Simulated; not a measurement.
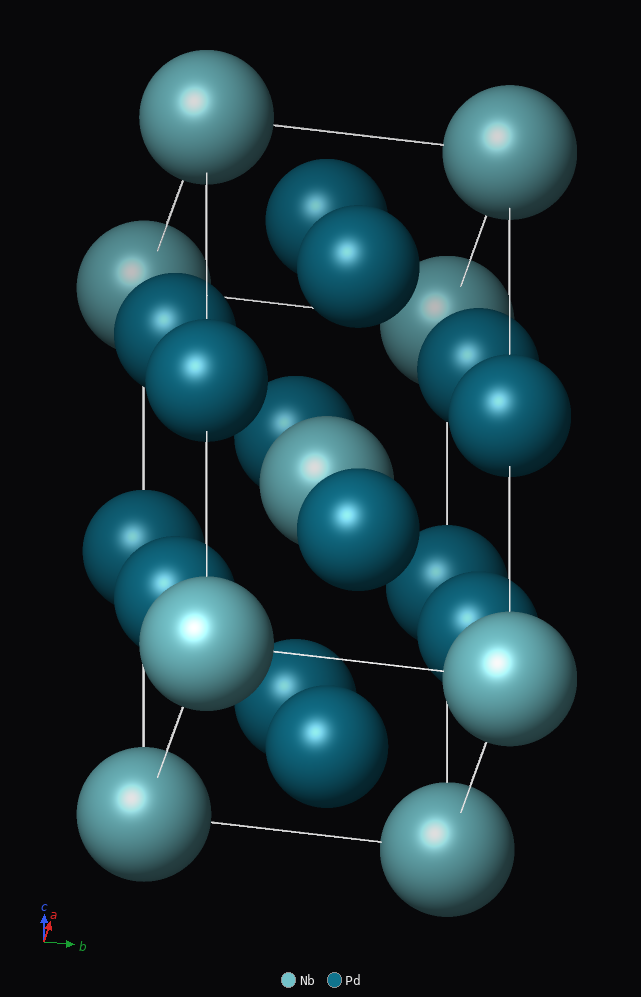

Spheres-only representation of a periodic structure, projected from a general direction. Lines trace the edges of the conventional unit cell.

The cell measures a = 3.87 Å, b = 3.87 Å, c = 7.96 Å, α = 90.00°, β = 90.00°, γ = 90.00°.

> Count the atoms and give the formula.

NbPd3. The cell holds 2 Nb, 6 Pd, counting shared atoms by their share.

> Which of the Bravais lattices applies?

Body-centred tetragonal.

> Name the space group.

I4/mmm (No. 139), with Nb on 2a, Pd on 4d and Pd on 2b.

Origin of the cell: a structure as deposited in the Crystallography Open Database. Earlier steps of the study may have refined or changed the cell and positions. It was run through an electronic-structure code as a DFT input.

At this level of theory the cell isn't at rest (compressed, at 10 GPa), so its distances can differ from those at equilibrium, the more so the softer the solid.

Timing: the PBE single point behind this (4 atoms in its input) took 1.8 s (wall time) on one thread of Intel Xeon 6975P-C (Granite Rapids), with a peak memory of 0.42 GiB. The host was shared with other jobs. The program was a development build.
